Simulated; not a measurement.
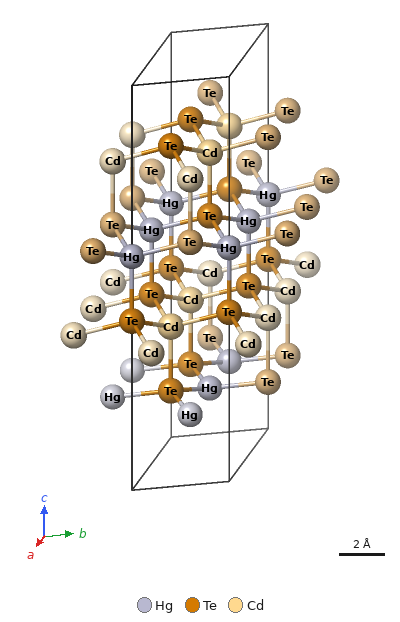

Figure 1. The structure as given in the input (ball-and-stick view of the 2 × 1 repeat of the cell, with the vacuum cut short, seen slightly off an axis; neighbours outside the cell are drawn fainter). An atom can appear more than once, as a periodic image.

Band-structure calculation, with input and output: CdHgTe2 (part 1 of 2)

- system: CdHgTe2 (slab, 8 atoms in the cell)
- method: DFT PBEsol, scalar-relativistic, plane waves, PAW, no spin polarisation

The structure derives from a Materials Project entry. It belongs to a series of runs on one base structure; here: bands of the relaxed slab.

The program's output:
```
scf.n_extra_bands = 22 over 72 filled bands (N_el = 144.0): the run solves 94 bands
Engine: dft, aarch64-unknown-linux-gnu
Pseudopotentials: kind: paw
Pseudopotential: Hg, paw, valence charge 20, recommended cutoff 420 eV (normal), Hg.paw
Pseudopotential: Te, paw, valence charge 16, recommended cutoff 420 eV (normal), Te.paw
Pseudopotential: Cd, paw, valence charge 20, recommended cutoff 420 eV (normal), Cd.paw
Functional definition: PBEsol
  exchange = pbesol_x
  correlation = pbesol_c
Crystal: 8 atoms, lattice volume = 497.665 Å³
Basis set: ecut = 420 eV, 9757 PW (Γ), exchange–correlation on 64×64×384 points (8 copies of the dense FFT grid, shifted against one another)
Bands: 94, of which v1, the nominal top of the filled ones, is band 72 counted from 1 (71 counted from 0)
Symmetry: 6 space group operations
Space group: P3m1 (ITA 156), of the structure as read, at distance tolerance 7.9e-5 Å
k-points: 12 of 81 (time reversal used)
Non-local potential: Hg, projectors of the file, l = 0: 3, l = 1: 2, l = 2: 2, l = 3: 1
Non-local potential: Te, projectors of the file, l = 0: 2, l = 1: 2, l = 2: 2, l = 3: 2
Non-local potential: Cd, projectors of the file, l = 0: 3, l = 1: 2, l = 2: 2, l = 3: 1
PAW form: soft (Blöchl's): semilocal exchange-correlation on the pseudo side does not see the compensation charge
PAW frozen core: Hg, regenerated for the run's functional, and the local potential with it (the file was generated under x = pbe(κ = 0.804, μ = 0.2195149727645171), c = pbe(β = 0.06672455060314922))
PAW frozen core: Te, regenerated for the run's functional, and the local potential with it (the file was generated under x = pbe(κ = 0.804, μ = 0.2195149727645171), c = pbe(β = 0.06672455060314922))
PAW frozen core: Cd, regenerated for the run's functional, and the local potential with it (the file was generated under x = pbe(κ = 0.804, μ = 0.2195149727645171), c = pbe(β = 0.06672455060314922))
PAW one-centre angular grid: Hg, 590 points (default); XC on 64 Gauss nodes
PAW one-centre angular grid: Te, 590 points (default); XC on 64 Gauss nodes
PAW one-centre angular grid: Cd, 590 points (default); XC on 64 Gauss nodes
Initial density: superposition of atomic densities (neutral atoms: chi_scale 0, normalization atom), corrected by the library's trained network
Initial wavefunctions: pseudopotential atomic-orbital guess
Functional: x = pbesol(κ = 0.804, μ = 0.12345679012345678), c = pbesol(β = 0.046)
SCF iter   1: F=—  HF=-71311.237622 eV  |F-HF|=—  |Δ(HF+E_count)|=         —  Δρ=3.16e-3  dr2=1.47e0  ethr=1.77e-3  p=-0.185 e·Å  D=-6.71e-2 V/Å  ΔV_dip=1.82 eV  dr2_dipole=1.19e0  V_vac-E_F(+/−)=5.71/3.89 eV  ⟨swp⟩=10.0  Hψ=5544  notcnv=0  defer=70
efield: sawtooth ramp at fractional position 0.9856 (placed from the atoms, in the widest stretch of the axis that holds none; the zero of the levels goes with the place), width 0.0400; the density the first Hamiltonian is built on has a dipole p = -0.185 e·Å; the dipole correction subtracts the counter field D = -6.71e-2 V/Å, which shifts the + side's vacuum level by +1.82 eV against the − side's; the planar-averaged density in the ramp window peaks in size at 2.1e-5 e/Å³
preconditioner: auto → LDOS  [insulator: Δε(μ)=0.141 eV  Ē_g=11.403 eV  σ=0.100 eV  W_gap=0.57  n_scr=96 (ndim 8)  ℏωp=14.1 eV  f_vac=0.480  D(μ)=0.78/eV (n_scr^D=4)  ε∞_Penn≈2.5  β→1.0]
SCF iter   2: F=—  HF=-71311.289237 eV  |F-HF|=—  |Δ(HF+E_count)|=   5.16e-2  Δρ=5.68e-3  dr2=6.11e0  ethr=1.02e-3  p=-0.361 e·Å  D=-1.31e-1 V/Å  ΔV_dip=3.57 eV  dr2_dipole=4.93e0  V_vac-E_F(+/−)=6.26/2.70 eV  ⟨swp⟩=2.6  Hψ=1430  notcnv=0  defer=204  recentre
SCF iter   3: F=—  HF=-71311.171587 eV  |F-HF|=—  |Δ(HF+E_count)|=   1.18e-1  Δρ=1.30e-3  dr2=2.42e-1  ethr=1.02e-3  p=-0.232 e·Å  D=-8.42e-2 V/Å  ΔV_dip=2.29 eV  dr2_dipole=2.06e-1  V_vac-E_F(+/−)=5.89/3.61 eV  ⟨swp⟩=2.1  Hψ=1372  notcnv=0  defer=129
SCF iter   4: F=—  HF=-71311.157773 eV  |F-HF|=—  |Δ(HF+E_count)|=   1.38e-2  Δρ=7.55e-4  dr2=7.49e-2  ethr=1.68e-4  p=-0.267 e·Å  D=-9.70e-2 V/Å  ΔV_dip=2.64 eV  dr2_dipole=5.62e-2  V_vac-E_F(+/−)=5.99/3.35 eV  ⟨swp⟩=1.0  Hψ=1276  notcnv=0  defer=164
SCF iter   5: F=—  HF=-71311.153589 eV  |F-HF|=—  |Δ(HF+E_count)|=   4.18e-3  Δρ=4.81e-4  dr2=4.10e-2  ethr=5.20e-5  p=-0.272 e·Å  D=-9.87e-2 V/Å  ΔV_dip=2.68 eV  dr2_dipole=3.68e-2  V_vac-E_F(+/−)=6.00/3.32 eV  ⟨swp⟩=1.1  Hψ=962  notcnv=0  defer=171
SCF iter   6: F=—  HF=-71311.150446 eV  |F-HF|=—  |Δ(HF+E_count)|=   3.14e-3  Δρ=3.35e-4  dr2=2.14e-2  ethr=2.85e-5  p=-0.285 e·Å  D=-1.04e-1 V/Å  ΔV_dip=2.82 eV  dr2_dipole=1.71e-2  V_vac-E_F(+/−)=6.01/3.19 eV  ⟨swp⟩=1.2  Hψ=939  notcnv=0  defer=171
SCF iter   7: F=—  HF=-71311.148608 eV  |F-HF|=—  |Δ(HF+E_count)|=   1.84e-3  Δρ=1.85e-4  dr2=3.16e-3  ethr=1.49e-5  p=-0.293 e·Å  D=-1.07e-1 V/Å  ΔV_dip=2.90 eV  dr2_dipole=2.00e-3  V_vac-E_F(+/−)=6.03/3.13 eV  ⟨swp⟩=1.8  Hψ=956  notcnv=0  defer=171
SCF iter   8: F=—  HF=-71311.148688 eV  |F-HF|=—  |Δ(HF+E_count)|=   7.96e-5  Δρ=1.73e-4  dr2=6.33e-3  ethr=2.19e-6  p=-0.301 e·Å  D=-1.09e-1 V/Å  ΔV_dip=2.97 eV  dr2_dipole=4.99e-3  V_vac-E_F(+/−)=6.05/3.08 eV  ⟨swp⟩=1.3  Hψ=1318  notcnv=0  defer=179
SCF iter   9: F=—  HF=-71311.148367 eV  |F-HF|=—  |Δ(HF+E_count)|=   3.20e-4  Δρ=7.07e-5  dr2=1.10e-3  ethr=2.19e-6  p=-0.299 e·Å  D=-1.09e-1 V/Å  ΔV_dip=2.95 eV  dr2_dipole=9.14e-4  V_vac-E_F(+/−)=6.04/3.09 eV  ⟨swp⟩=1.0  Hψ=968  notcnv=0  defer=179
SCF iter  10: F=—  HF=-71311.148306 eV  |F-HF|=—  |Δ(HF+E_count)|=   6.13e-5  Δρ=1.69e-5  dr2=2.38e-5  ethr=7.67e-7  p=-0.296 e·Å  D=-1.08e-1 V/Å  ΔV_dip=2.93 eV  dr2_dipole=1.66e-5  V_vac-E_F(+/−)=6.03/3.10 eV  ⟨swp⟩=1.1  Hψ=940  notcnv=0  defer=179
SCF iter  11: F=—  HF=-71311.148661 eV  |F-HF|=—  |Δ(HF+E_count)|=   3.55e-4  Δρ=9.46e-6  dr2=1.08e-5  ethr=1.66e-8  p=-0.296 e·Å  D=-1.08e-1 V/Å  ΔV_dip=2.93 eV  dr2_dipole=8.77e-6  V_vac-E_F(+/−)=6.03/3.10 eV  ⟨swp⟩=2.0  Hψ=1068  notcnv=0  defer=179
SCF iter  12: F=-71311.148660 eV  HF=-71311.148660 eV  |F-HF|=1.29e-7  |Δ(HF+E_count)|=   6.35e-7  Δρ=1.97e-6  dr2=9.16e-8  ethr=6.94e-11  p=-0.296 e·Å  D=-1.08e-1 V/Å  ΔV_dip=2.93 eV  dr2_dipole=6.46e-8  V_vac-E_F(+/−)=6.03/3.10 eV  ⟨swp⟩=20.4  Hψ=10014  notcnv=0
SCF 1 converged in 12 iterations: F = -71311.148660 eV  dr2 = 9.16e-8
  greatest PAW one-centre occupation: 1.000 electrons in one spin orbital (limit 2), on the Cd atom at site 6 (counted from 0), in its partial waves of l = 0
```

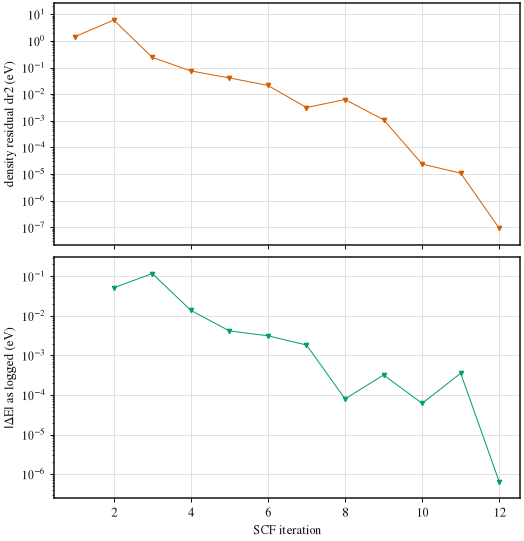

Figure 2. Convergence of the self-consistent field: density residual dr2 and size of the energy change against the SCF iteration. The residual falls unevenly and jumps up by a factor of two or more 2 times on the way down.

```
NSCF: frozen V_eff on 37 k-points
efield: sawtooth ramp at fractional position 0.9856 (kept from the solve that this one continues, or follows in the run), width 0.0400; the density the first Hamiltonian is built on has a dipole p = -0.296 e·Å; the dipole correction subtracts the counter field D = -1.08e-1 V/Å, which shifts the + side's vacuum level by +2.93 eV against the − side's; the planar-averaged density in the ramp window peaks in size at 5.5e-6 e/Å³
SCF converged after 12 iterations
Free energy (F): -71311.148660 eV
Harris-Foulkes:  -71311.148660 eV  (|F-HF|=1.29e-7)
Internal energy: -71311.145122 eV  (E = F + TS)
E sigma→0 (E₀):  -71311.146891 eV
Entropy (-TS):   -0.003538 eV (-0.442 meV/atom)
Fermi energy:    2.473183 eV
Dipole field:    D = -0.108005 V/Å  (p = -0.297043 e·Å, saw-weighted, corrected)
Work function:   Φ+ = 6.0337 eV   Φ− = 3.0993 eV
Levels:          The Fermi level and band energies are counted from a zero that moves with the ramp; work functions are not
--- Per-component energies (eV) ---
  E_band       = -3992.126835
  E_kinetic    = 2941.287346
  E_local      = -121029.687140  (includes V_loc(G=0)·N_el)
  E_nonlocal   = -1006.387289
  E_hartree    = 59986.938157
  E_xc         = -1280.911723
  E_vxc        = -1380.263874  (∫ρ·V_xc dr)
  E_paw        = -45968.114645  (= ΣΔE_a)
  E_vpaw       = -3488.048745  (= ΣTr[D̂ρ^β])
  E_aug_tail   = 0.001132  (compensation charges beyond the density's cutoff)
  E_efield     = 0.016041  (sawtooth field / dipole correction)
  E_vefield    = -2.897631  (∫n·V_field dr)
  E_ewald      = 35042.872516
  E_core_change = 2.840483  (= ΣΔE_core)
  E_smearing   = -0.003538  (= −TS)
  E_closure    = -0.000000  (closes the sum)
  Σ components = -71311.148660   (vs F -71311.148660, Δ=0.00e0)
--- Forces (eV/Å), atoms counted from 1 ---
  atom   1  Hg     0.00000000     0.00000000    -0.00230006
  atom   2  Te    -0.00000000    -0.00000000     0.00257403
  atom   3  Cd     0.00000000     0.00000000    -0.00904159
  atom   4  Te    -0.00000000    -0.00000000     0.00897444
  atom   5  Hg     0.00000000     0.00000000    -0.00788331
  atom   6  Te    -0.00000000    -0.00000000     0.00586135
  atom   7  Cd     0.00000000     0.00000000     0.00333206
  atom   8  Te    -0.00000000    -0.00000000    -0.00151922
  max |Σ_I F_I| component: 2.29e-6 eV/Å
--- Band table (eV; the first three rows and the last of 12) ---
  k-point 0: bands = ["-113.9146", "-112.4229", "-100.5730", "-99.1611", "-62.3256", "-62.3256", "-62.2901", "-61.6862", "-61.6539", "-61.6539", "-60.8268", "-60.8268", "-60.8096", "-60.2658", "-60.2438", "-60.2438", "-35.5655", "-35.5655", "-35.4707", "-35.4707", "-35.4528", "-34.4600", "-34.4600", "-34.4275", "-34.4275", "-34.4237", "-34.0921", "-34.0921", "-34.0310", "-34.0310", "-34.0187", "-33.0019", "-33.0019", "-32.8992", "-32.8992", "-32.8684", "-10.8381", "-9.4760", "-9.0716", "-7.7917", "-6.8154", "-6.8154", "-6.5967", "-6.5967", "-6.5849", "-6.4680", "-6.4680", "-5.7098", "-5.7098", "-5.5416", "-5.3776", "-5.3776", "-5.1578", "-5.1470", "-5.1470", "-4.7866", "-4.7866", "-4.3304", "-4.2562", "-4.2562", "-2.4361", "-1.4093", "0.0826", "0.6213", "0.6213", "0.8278", "1.1412", "1.1412", "1.7458", "2.0612", "2.0612", "2.6989", "2.6989", "2.9331", "2.9743", "4.4348", "4.6078", "5.8264", "5.8264", "6.1220", "6.3630", "6.4038", "6.4038", "7.1979", "7.1979", "7.4287", "7.6261", "7.9567", "7.9567", "8.0263", "8.3622", "8.8334", "9.3875", "9.6950"]
```

A run of the PBEsol single point behind this (8 atoms in its input) took 86 s on 4 threads of Arm Neoverse V2, with a peak memory of 1.9 GiB. The command was `dft run input.yaml --threads 4 --pin off --max-ram 9216MiB --backend cpu --events-out ev --progress --plain --runs-dir out`. The host was shared, and the program was a development build.
